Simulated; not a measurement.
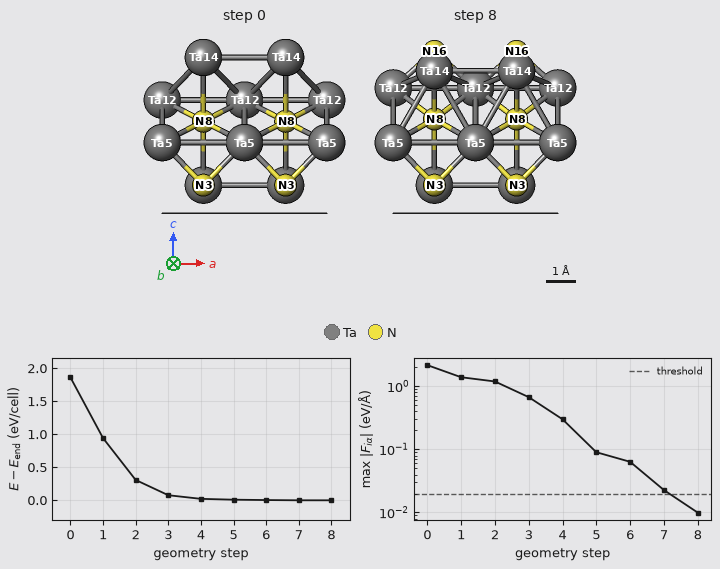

First and last geometry of a constrained relaxation of a slab of composition TaN (cut from the P6/mmm phase), with the history of the run. A ball-and-stick model of the 2 × 1 repeat of the cell, outlined in the plane, without the vacuum (origin shifted), seen along the b axis.

Case: lower part held, upper part relaxed from the bulk's places. The slab is the (1 0 0) face of TaN. 6 atoms are held fixed.

Computed with DFT PBEsol, scalar-relativistic, plane waves, PAW. Set-up: plane-wave cutoff 420 eV; k-point mesh 12 × 4 × 1; occupations gaussian; smearing width 0.1 eV; no spin polarisation; dipole correction; atoms relaxed in a fixed cell; force threshold 0.02 eV/Å; at most 90 steps.

Did the run converge, and what did it change?

It converged. After 8 geometry steps the energy has fallen by 1.863 eV per cell of the calculation. The largest force component left free by the constraints goes from 2.2 to 0.01 eV/Å. The largest moves, 0.46 Å, are those of Ta atoms. By element the largest moves are Ta 0.46 Å, N 0.22 Å. The cell doesn't change. Near-neighbour distances that change, for instance: N–Ta 2.603 → 2.153 Å, Ta–Ta 3.337 → 2.927 Å, Ta–Ta 3.337 → 3.726 Å, Ta–Ta 3.337 → 3.042 Å. Among the angles between lasting bonds that change: Ta–N–Ta 180.0° → 150.6°, Ta–N–Ta 90.0° → 80.3°, Ta–N–Ta 90.0° → 98.6°. Cost: 2.2 min on 4 threads of Intel(R) Xeon(R) 6975P-C (Granite Rapids), with other jobs on the host, peak memory 1.8 GiB.
